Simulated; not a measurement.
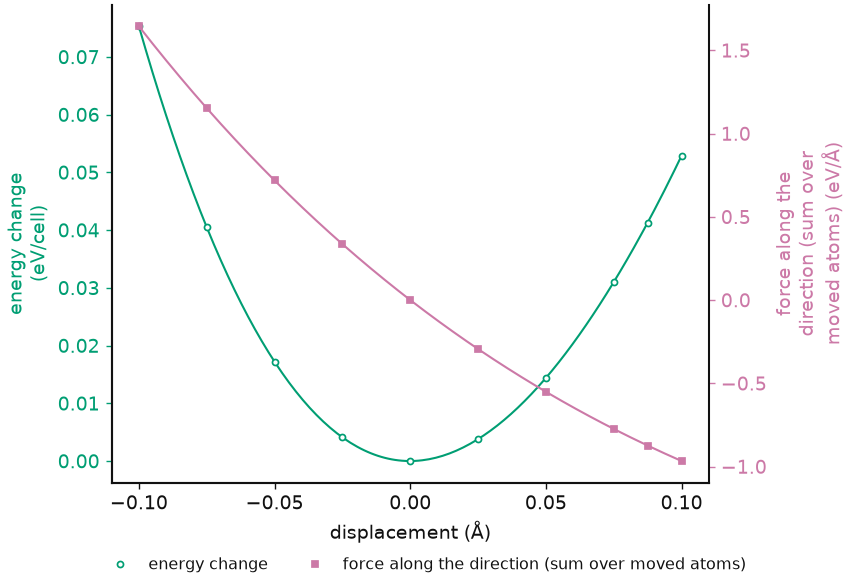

The plot gives the computed energy change and force along the direction (sum over moved atoms) against displacement for ZnO, space group P6_3/mmc (No. 194).

The given structure:
```yaml
crystal:
  lattice:
    - [3.26628, 0.00000, 0.00000]
    - [-1.63314, 2.82868, 0.00000]
    - [0.00000, 0.00000, 6.16885]
  atoms:
    - { symbol: Zn, position: [0.00000, 0.00000, 0.75000] }
    - { symbol: Zn, position: [0.00000, 0.00000, 0.25000] }
    - { symbol: O, position: [0.33333, 0.66667, 0.25000] }
    - { symbol: O, position: [0.66667, 0.33333, 0.75000] }
```

Method: one atom of a crystal moved along a line, all else fixed, by plane-wave density functional theory with PAW datasets, free energies less that of the undisturbed cell; scalar-relativistic. Level: PBE with D3(BJ), no spin polarisation.

- wave cutoff: 420 eV
- k mesh: 12×12×6
- occupations: Gaussian
- smearing width: 0.05 eV
- k shift: (0, 0, 0) (mesh steps)
- start: relaxed
- moved atom: 3
- direction: (0, 1, 0) (Cartesian unit vector)

Question: Does the undistorted structure sit at the bottom of the curve?

Answer: Yes: the energy rises on both sides of the starting structure, which is therefore a minimum along this path.

Question: How does the force along the direction (sum over moved atoms) vary with displacement?

Answer: It falls from 1.64 eV/Å at displacement −0.1000 Å to −0.97 eV/Å at 0.1000 Å, and changes sign near 0.000 Å.

Question: What does the calculation give for the harmonic force constant k (E = k x²/2 near the start)?

Answer: 12.6 eV/Å².

Run times: 10 of the runs behind this (PBE+D3(BJ) single point; inputs of 4 atoms) took 2.1 to 7.8 s of wall time each (median 7.2 s), on one thread of AMD EPYC 9R45 (Zen 5). Launch command: `dft run input.yaml --threads 1 --pin off --max-ram 2560MiB --backend cpu --events-out ev --progress --plain --runs-dir out`. The hosts were shared with other jobs. The program was a development build.
